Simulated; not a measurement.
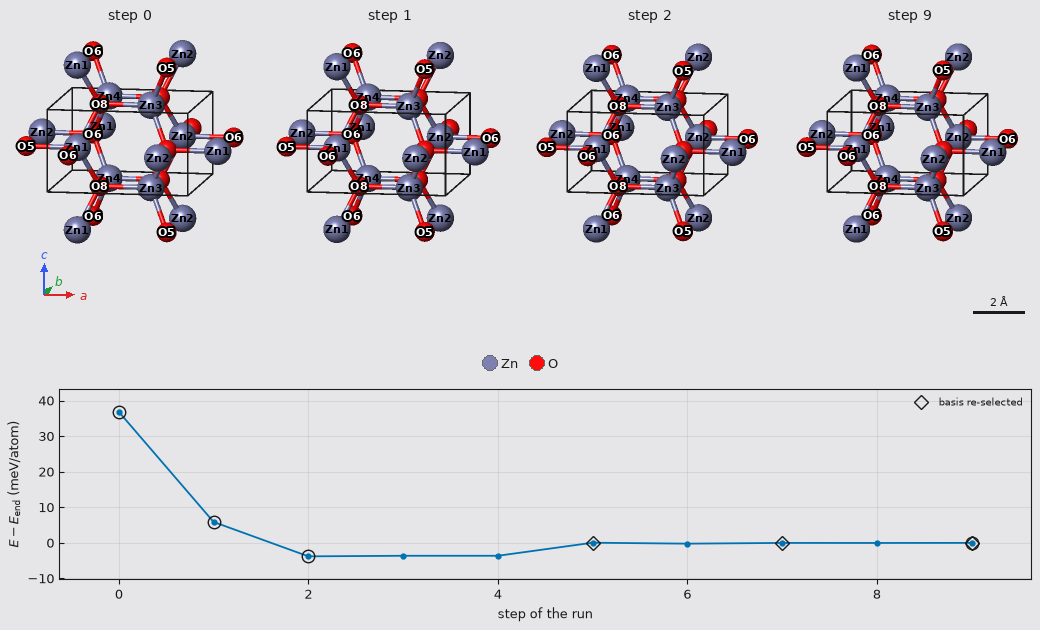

Frames of a relaxation of a crystal of ZnO (set up in P4_2/mnm), marked on the history of the run. Style: ball-and-stick. Shown: the cell of the calculation, slightly off an axis.

Case: relaxed under LDA.

Method: DFT LDA, scalar-relativistic, plane waves, PAW.

The input:
```yaml
crystal:
  lattice:
    - [5.6084659101, 0.0, 0.0]
    - [0.0, 5.6084659101, 0.0]
    - [0.0, 0.0, 3.2791201825]
  atoms:
    - { symbol: Zn, position: [0.1816771479, 0.1816771479, 0.5] }
    - { symbol: Zn, position: [0.8183228521, 0.8183228521, 0.5] }
    - { symbol: Zn, position: [0.6816771479, 0.3183228521, 0.0] }
    - { symbol: Zn, position: [0.3183228521, 0.6816771479, 0.0] }
    - { symbol: O, position: [0.8184281459, 0.1815718541, 0.5] }
    - { symbol: O, position: [0.1815718541, 0.8184281459, 0.5] }
    - { symbol: O, position: [0.6815718541, 0.6815718541, 0.0] }
    - { symbol: O, position: [0.3184281459, 0.3184281459, 0.0] }
basis:
  ecutwfc: 420
kpoints:
  mp_grid: { grid: [6, 6, 8] }
hamiltonian:
  xc: lda
scf:
  occupations: { method: fixed }
output:
  forces: true
  stress: true
  eigenvalues: true
  write_density: true
  write_potential: true
  elf: true
  volumetric_format: npy
relax:
  adjacent_minimum: "off"
  f_tol: 0.001
  max_steps: 60
  cell: { stress_tol: 0.01 }
```

Launched with:
```bash
dft run input.yaml --threads 2 --pin off --max-ram 7168MiB --backend cpu --events-out ev --progress --plain --runs-dir out
```

Question: What happens along the run?

Answer: After 6 accepted moves (9 points after the start) the energy has fallen by 36.8 meV per atom. Largest force component: 0.037 eV/Å at the start, 0.00033 eV/Å at the end. The pressure goes from −10.60 to 0.00 GPa. The SCF was repeated 3 times at an unchanged geometry on a basis and grid sized afresh for the cell, which shifted the energy by 3.7 meV per atom at most. The largest moves relative to the cell, 0.004 Å, are those of 8 atoms (Zn1, Zn2, Zn3, Zn4 and others). O7 goes along [1 1 0]. By element the largest moves are O 0.004 Å, Zn 0.004 Å. The volume changes by −8.1 %, with a = b 5.608 → 5.440 Å (−3.0 %), c 3.279 → 3.204 Å (−2.3 %). Some distances before and after: Zn1–O5 2.037 → 1.982 Å, Zn1–O8 1.966 → 1.912 Å. The space group stays P4_2/mnm (No. 136). The run took 2.6 min on 2 threads of Intel(R) Xeon(R) Processor @ 2.50GHz (Skylake/Cascade Lake) (shared host), peak memory 0.51 GiB. Energy changes below include the shifts from bases selected anew. From step 0 to 1: volume −4.4 %, energy −31.0 meV per atom. From step 1 to 2: volume −4.0 %, energy −9.7 meV per atom. From step 2 to 9: volume +0.1 %, energy +3.8 meV per atom.

```tsv
step	E − E(0), meV/atom	largest force component, eV/Å	pressure, GPa	volume, Å³/atom	note
0	0.00	0.0372	-10.60	12.893	
1	-30.96	0.0158	-5.16	12.325	
2	-40.63	0.0115	0.76	11.834	
3	-40.47	0.0105	0.00	11.888	
4	-40.47	0.0006	0.00	11.889	
5	-36.79	0.0015	-0.46	11.889	same geometry, new basis
6	-37.06	0.0006	0.00	11.852	
7	-36.85	0.0004	-0.01	11.852	same geometry, new basis
8	-36.86	0.0003	0.00	11.850	
9	-36.84	0.0003	0.00	11.850	same geometry, new basis
```
